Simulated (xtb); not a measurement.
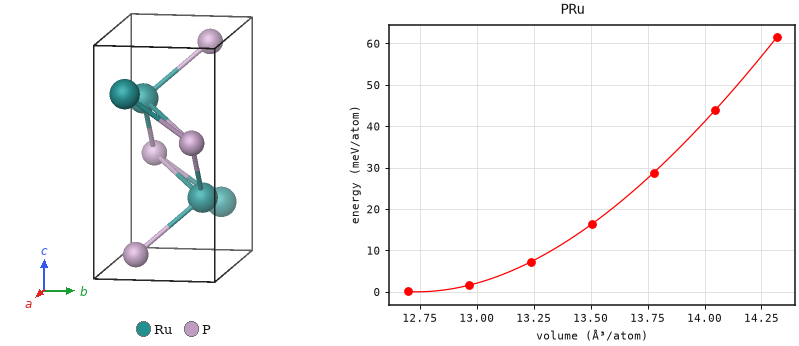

Figure. Energy against volume for PRu, space group Pnma (No. 62). The conventional cell is drawn beside the plot.

A third-order Birch–Murnaghan fit gives V0 = 12.73 Å³/atom, B0 = 127 GPa and B′ = 5.0. The energy rises from 0.07 meV/atom at volume 12.70 Å³/atom to 61.49 meV/atom at 14.32 Å³/atom.

Method: interatomic potential or force field; energies at scaled volumes of the given cell, shape and fractions fixed, counted from the fit's minimum, third-order Birch-Murnaghan fit (xtb 6.7.1).

| setting | value |
| --- | --- |
| method | GFN-FF |
| potentials | GFN FF |

Cell as given: a = 5.533 Å, b = 3.185 Å, c = 6.131 Å, α = 90.00°, β = 90.00°, γ = 90.00°; 8 atoms.

Keep in mind: the fit and the printed pressures may not fully agree, or the minimum may lie near the end of the range; periodic GFN-FF energy per atom depends on the supercell; the atomic fractions, and in a volume scan the shape, are frozen while scaling, which makes layered, chain and framework solids too stiff.

The xtb run behind this needed 1.3 s of wall time on one thread of Intel Xeon at 2.5 GHz (Skylake/Cascade Lake). Command: `xtb POSCAR --gfnff --grad`. The host was shared with other jobs, which can slow a run.
